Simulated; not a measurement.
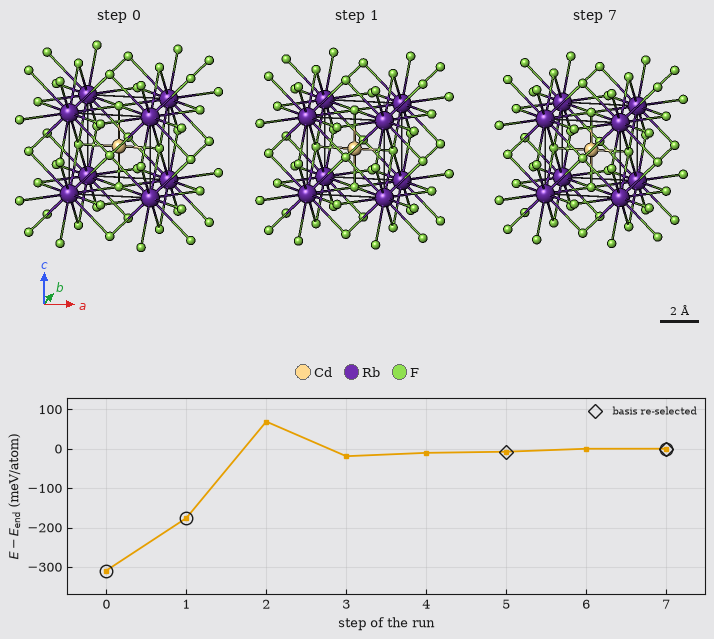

Frames of a relaxation of solid RbCdF3 (set up in Pm-3m), marked on the history of the run. Style: ball-and-stick. Shown: the cell of the calculation, slightly off an axis.

The run lets cell and atoms move.

Level of theory: Kohn-Sham DFT of a periodic cell, PBE, built-in PAW.

Input
```yaml
crystal:
  lattice:
    - [4.42498073, 0.0, 0.0]
    - [0.0, 4.42498073, 0.0]
    - [0.0, 0.0, 4.42498073]
  atoms:
    - { symbol: Cd, position: [0.5, 0.5, 0.5] }
    - { symbol: Rb, position: [0.0, 0.0, 0.0] }
    - { symbol: F, position: [0.5, 0.5, 0.0] }
    - { symbol: F, position: [0.5, 0.0, 0.5] }
    - { symbol: F, position: [0.0, 0.5, 0.5] }
hamiltonian:
  xc: pbe
  pseudopotentials: { kind: paw }
kpoints:
  mp_grid: { grid: [5, 5, 5] }
scf:
  occupations: { method: fermi_dirac, width: 0.05 }
output:
  forces: true
  stress: true
  eigenvalues: true
relax:
  f_tol: 0.01
  max_steps: 40
  cell: { stress_tol: 0.05, p_target: 30.0 }
```

Run as
```bash
dft run input.yaml --threads 2 --pin off --max-ram 5632MiB --backend cpu --events-out ev --progress --plain --runs-dir out
```

Q: Describe the path.

A: The atoms keep their places relative to the cell (all moves are under 0.005 Å). The drawn cell changes as follows: a = b = c 4.425 → 4.093 Å (−7.5 %); the volume changes by −20.9 %. Some distances before and after: Cd–Rb 3.832 → 3.545 Å, F–Rb 3.129 → 2.894 Å, Cd–F 2.212 → 2.047 Å. The space group stays Pm-3m (No. 221). After 5 accepted moves (7 points after the start) the energy has risen by 309 meV per atom. With the target pressure of 30 GPa, the enthalpy E + pV changes by −368 meV per atom. All forces vanish by symmetry, so only the cell relaxes. Pressure: 2.80 GPa at the start and 30.01 GPa at the end. The SCF was repeated twice at an unchanged geometry on a basis and grid sized afresh for the cell, which shifted the energy by 2.9 meV per atom at most. The run took 7.5 s on 2 threads of Arm Neoverse V2, with other jobs on the host, peak memory 0.34 GiB. From step 0 to 1: volume −13.9 %, energy +133 meV per atom. From step 1 to 7: volume −8.1 %, energy +176 meV per atom.

| step | E − E(0), meV/atom | pressure, GPa | volume, Å³/atom | note |
| --- | --- | --- | --- | --- |
| 0 | 0.00 | 2.80 | 17.329 |  |
| 1 | 133.04 | 17.59 | 14.916 |  |
| 2 | 377.93 | 35.51 | 13.360 |  |
| 3 | 290.07 | 29.39 | 13.803 |  |
| 4 | 298.57 | 29.99 | 13.756 |  |
| 5 | 301.44 | 29.47 | 13.756 | same geometry, new basis |
| 6 | 308.95 | 30.02 | 13.715 |  |
| 7 | 309.06 | 30.01 | 13.715 | same geometry, new basis |
